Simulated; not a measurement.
# WSe₂: what the fields show

```
W Se
1.0
     3.31472    0.00000    0.00000
    -1.65736    2.87063    0.00000
     0.00000    0.00000   24.08178
W Se
2 4
Direct
  0.66667 0.33333 0.14239
  0.33333 0.66667 0.85761
  0.33333 0.66667 0.21135
  0.66667 0.33333 0.92662
  0.33333 0.66667 0.07338
  0.66667 0.33333 0.78865
```

Space group P-3m1; a cell that goes back to a database of computed crystals (as listed there, or changed since), not necessarily the ambient phase.

Theory: DFT r2SCAN, scalar-relativistic, plane waves, PAW.

Core electrons are frozen (PAW), and the valence fields are smoothed inside the atomic spheres.

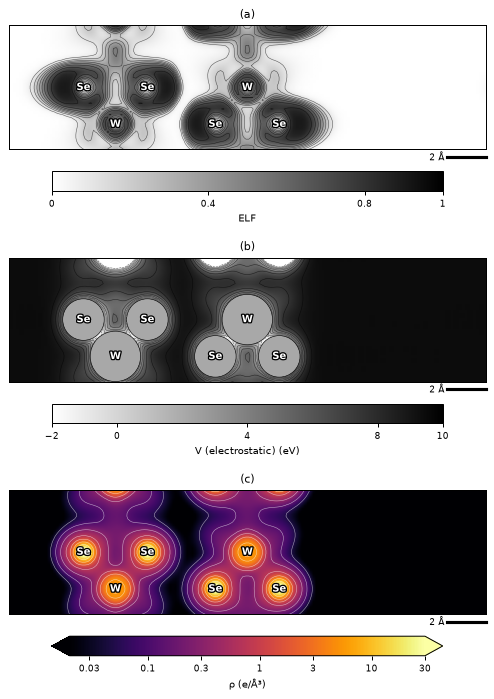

Figure 1. (a) electron localisation function; (b) electrostatic potential (local pseudopotential plus Hartree) felt by an electron; (c) valence pseudo-density on the (110) plane of the conventional cell. Grey discs cover the atomic cores in the potential map.

> Interpret the plot.

Atoms in the plane: W and Se. W–Se (2.53 Å): ρ is about 0.56 e/Å³ halfway; the ELF is about 0.55 at the midpoint. The density dies away to nearly zero in the voids. The features right at W lie inside the PAW spheres, where the map follows smoothed inner orbitals and isn't to be read closely. Outside the cores the potential energy rises away from the atoms and is highest about 2.7 Å from the nearest atoms; its zero is arbitrary.

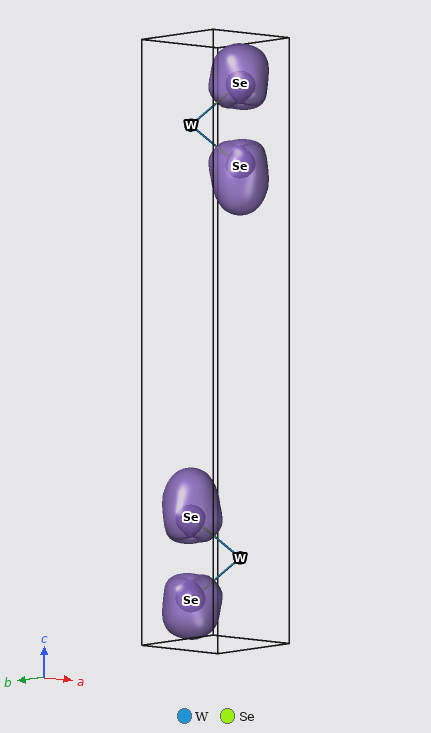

Figure 2. Isosurface of the ELF at 0.65 (purple), seen at an oblique angle. Only the valence region is drawn (cores and ρ < 0.01 e/Å³ removed). Sticks mark near contacts.

> Where are the electrons localised?

The ELF exceeds this value in four regions wrapped around Se (the valence shell of each), counted in one cell of 6 atoms. Regions shared between cells count once.

> Does the calculation make it a metal, or give it a gap?

It is gapped, with a Kohn–Sham gap of 1.6 eV on the k-point mesh (the band edges may lie off the mesh, which would make the gap smaller).

> Which way does charge flow, and how much by Bader's partition?

Electrons move from W towards Se. Bader charges: W +1.18 and Se −0.59 e.

A run of the r2SCAN single point behind this (6 atoms in its input) took 2.7 min (wall time) on 2 threads of Arm Neoverse V1, with a peak memory of 1.7 GiB. Command: `dft run input.yaml --threads 2 --pin off --max-ram 5120MiB --backend cpu --events-out ev --progress --plain --runs-dir out`. The host was shared, and the program was a development build.
